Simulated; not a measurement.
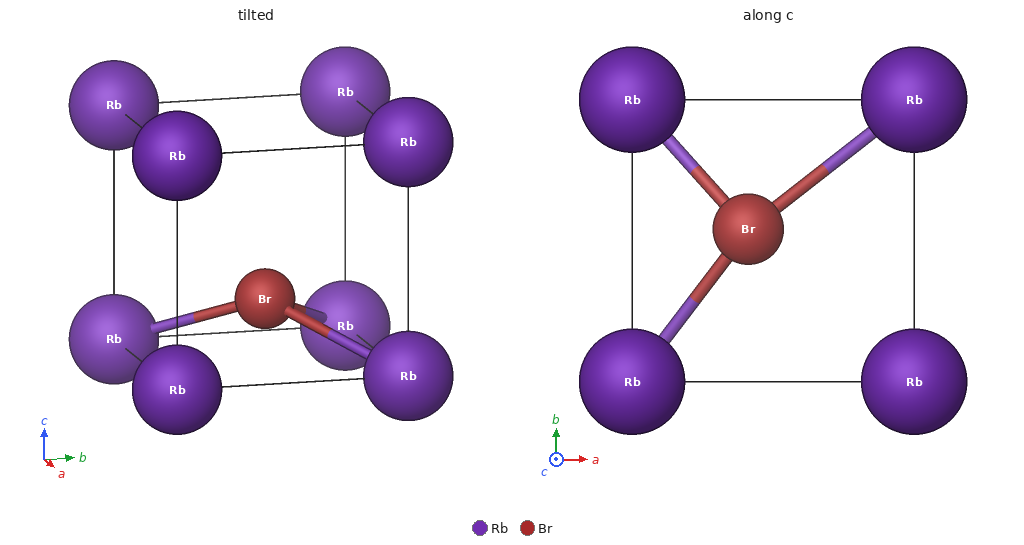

Ball-and-stick representation of a periodic structure, projected slightly off an axis and along the c axis. Atoms at the boundary of the unit cell (the box) are drawn once for each face, edge or corner they touch.

RbBr, a = 4.19 Å, b = 4.19 Å, c = 4.19 Å, α = 90.00°, β = 90.00°, γ = 90.00°.

Computed with DFT PBE, scalar-relativistic, plane waves, PAW. Settings: a cutoff energy of 420 eV, the zone sampled with 6×6×6 points, Gaussian smearing of 0.05 eV, no spin polarisation.

**Is the electronic structure metallic or gapped?**

An insulator at this level, with a gap of 3.96 eV on the k-mesh (the true edges may lie between mesh points, so the gap can be somewhat smaller).

**What is the computed pressure?**

The computed pressure is 6.6 GPa (compressed: it would expand). The stress isn't hydrostatic: its largest component is 9.3 GPa in size.

The initial geometry was a structure listed in the Materials Project. The cell was then strained or its atoms displaced on purpose. A calculation with the program used it as input.

At this level of theory the cell isn't at rest (compressed, at 7 GPa and force components up to 1.5 eV/Å), so its distances can differ from those at equilibrium, the more so the softer the solid.

Time and hardware: the PBE single point behind this (2 atoms in its input) took 10 s of wall time on one thread of Arm Neoverse V2, with a peak memory of 0.4 GiB. The command was `dft run input.yaml --threads 1 --pin off --max-ram 2560MiB --backend cpu --events-out ev --progress --plain --runs-dir out`. The host was shared, and the program was a development build.
